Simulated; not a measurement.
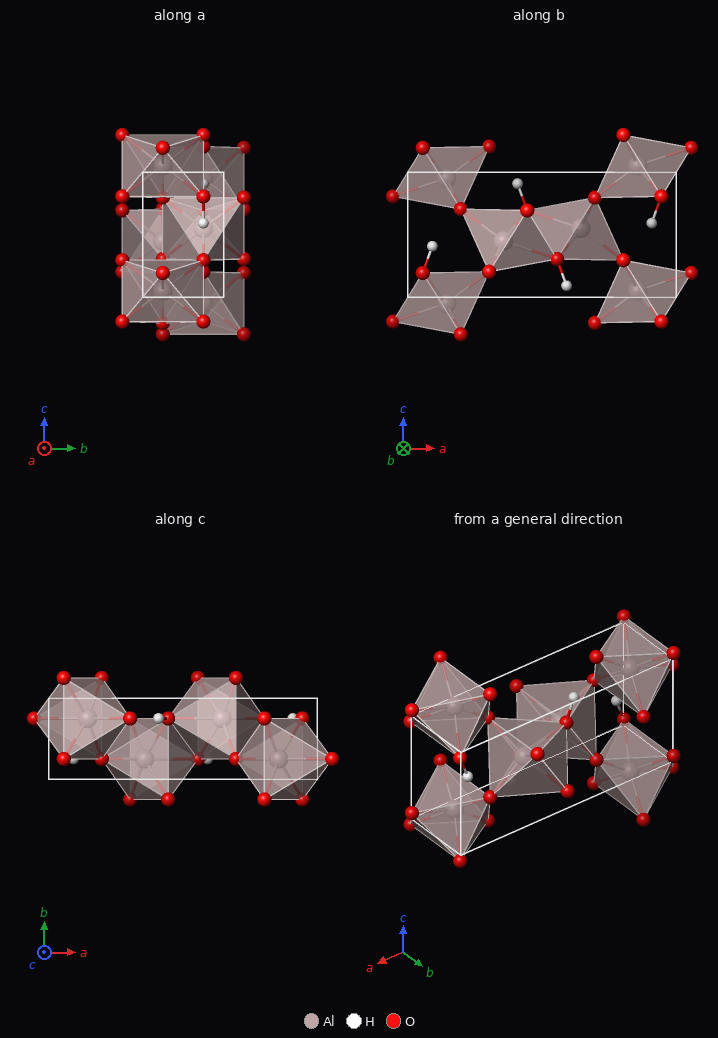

Crystal structure, polyhedral style, seen along the a axis, along the b axis, along the c axis and from a general direction. Thin lines show the conventional unit cell, with boundary atoms drawn in all their periodic places. A few atoms beyond the faces are included.

Cell parameters: a = 9.519 Å, b = 2.873 Å, c = 4.440 Å, α = 90.00°, β = 90.00°, γ = 90.00°.

Treated as bonds: Al–O up to 2.43 Å, H–O up to 1.27 Å (cut-off distances).

The composition is AlHO$_{2}$.

State the space group and its number.

Pnma (No. 62), with Al on 4c, H on 4c, O on 4c and O on 4c.

Which atoms are bonded to H?

One O at about 1.0 Å.

What is the coordination of Al?

Each Al has six O in a distorted octahedral arrangement at about 1.9 to 2.0 Å.

How do the bonded atoms link up through the crystal?

The bonds build a three-dimensional framework.

What polyhedra appear, and what do they share?

The polyhedra are AlO6 octahedra; they share corners and edges.

It goes back to a structure as deposited in the Crystallography Open Database. What is shown is the relaxed result from DFT PBE, scalar-relativistic, plane waves, PAW.

The PBE cell relaxation behind this (16 atoms in its input) took 79 s of wall time on one thread of Arm Neoverse V1, with a peak memory of 0.52 GiB. The command was `dft run input.yaml --threads 1 --pin off --max-ram 2560MiB --backend cpu --events-out ev --progress --plain --runs-dir out`. The host was shared with other jobs. The program was a development build.
